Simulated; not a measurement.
System: rocksalt PbSe, space group Fm-3m, 2 atoms in the primitive cell, relaxed with r2SCAN+rVV10; cubic a = 6.139 Å. Starting point: HSE06, built-in PAW set, no spin polarisation, no spin-orbit coupling, 6×6×6 k mesh, 420 eV cutoff, fixed occupations. Many-body step: G0W0 with empty bands 317, screening cutoff 180 eV and frequency treatment contour deformation.

In HSE06 the smallest gap over these k points is 0.72 eV, with direct gaps of 0.72 eV at L, 2.32 eV at (0.00, 0.17, −0.33) and 7.81 eV at X.

### What does G0W0 give?

Over the k points that were corrected, the smallest gap goes from 0.72 eV in HSE06 (direct at L) to 0.85 eV in G0W0 (direct at L), a change of +0.13 eV (+18 %). Counted from the valence top, the lowest empty level moves by +0.13 eV at L, +0.14 eV at (0.00, 0.17, −0.33) and 0.00 eV at X; over the 7 points that were corrected the shifts run from 0.00 to +0.15 eV: a spread of 0.15 eV on a mean of 0.11 eV, so one scissor shift describes this level only roughly. Only two empty levels a point were corrected, so a higher one could drop under them. The top filled level also moves against the valence top, by +0.24 eV at X. The quasiparticle weight (renormalisation factor) lies between 0.71 and 0.80 for the top filled and first empty levels.

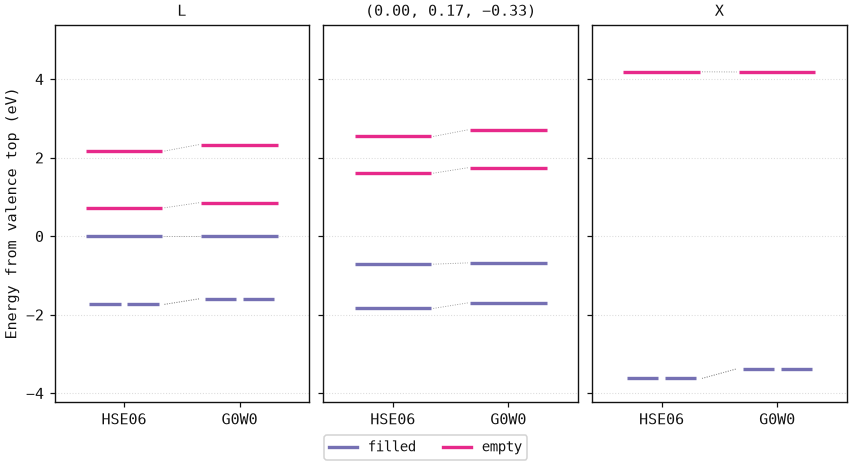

Levels at L, (0.00, 0.17, −0.33) and X in HSE06 and in G0W0, each set counted from its own valence top. Degenerate partners of corrected states are drawn at the same energy at named points, and can be missing at the others.

| k point | HSE06 direct gap (eV) | G0W0 direct gap (eV) |
| --- | --- | --- |
| L | 0.72 | 0.85 |
| (0.00, 0.17, −0.33) | 2.32 | 2.42 |
| X | 7.81 | 7.56 |

The GW screening of so narrow a gap isn't settled on this k mesh. Spin-orbit coupling is left out, which matters for Pb and Se. The PAW data sets were made with another functional. Bands, cutoffs and mesh are finite, so these values aren't at the basis limit.

Timing: the run behind this (2 atoms in its input) took 2 min of wall time on one NVIDIA H100 GPU, with 2 threads of AMD EPYC 7R13 (Zen 3). The host was shared, and the program was a development build.
